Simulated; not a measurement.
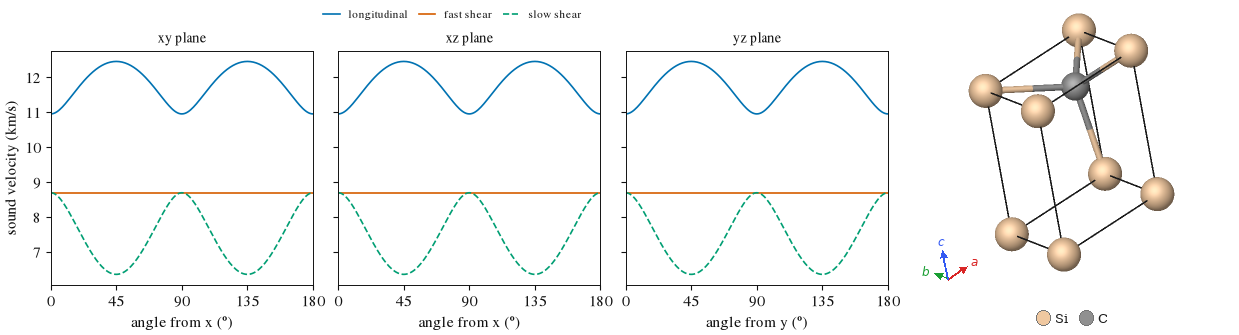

Sound velocities against the direction of travel in the xy, xz and yz planes, from the elastic constants and the density for SiC, space group F-43m (No. 216). The cell is drawn beside the plot.

Along x the longitudinal wave runs at 10.95 km/s and the transverse ones at 8.69 and 8.69 km/s, the same along y and z; along x + y they run at 12.45, 8.69 and 6.36 km/s (density 3.22 g/cm³). Over all directions E runs from 324 to 528 GPa, a ratio of 1.63. E is 324 GPa along x, y and z alike, and 528 GPa along the body diagonal x + y + z. The Hill averages are K = 213 GPa and G = 189 GPa; K/G = 1.12.

How it was computed, with an electronic-structure code: plane-wave DFT, no spin polarisation; elastic constants in Voigt order on the axes of the given cell. Level: LDA.

k mesh 7×7×7; occupations fixed; potentials built-in PAW; wave cutoff 420 eV; density cutoff 1680 eV; program settings xc grid level 1.

The given structure:
```xyz
2
Lattice="0.0000 2.1790 2.1790 2.1790 0.0000 2.1790 2.1790 2.1790 0.0000" Properties=species:S:1:pos:R:3 pbc="T T T"
Si    0.0000    0.0000    0.0000
C     3.2685    3.2685    3.2685
```

Note: cell stressed by over 3 GPa.

Cost: the LDA elastic-constant run behind this (2 atoms in its input) took 4.2 s (wall time) on 2 threads of Intel Xeon at 2.7 GHz, with a peak memory of 0.33 GiB. Launch command: `dft run input.yaml --threads 2 --pin off --max-ram 5632MiB --backend cpu --events-out ev --progress --plain --runs-dir out`. The host was shared, and the program was a development build.
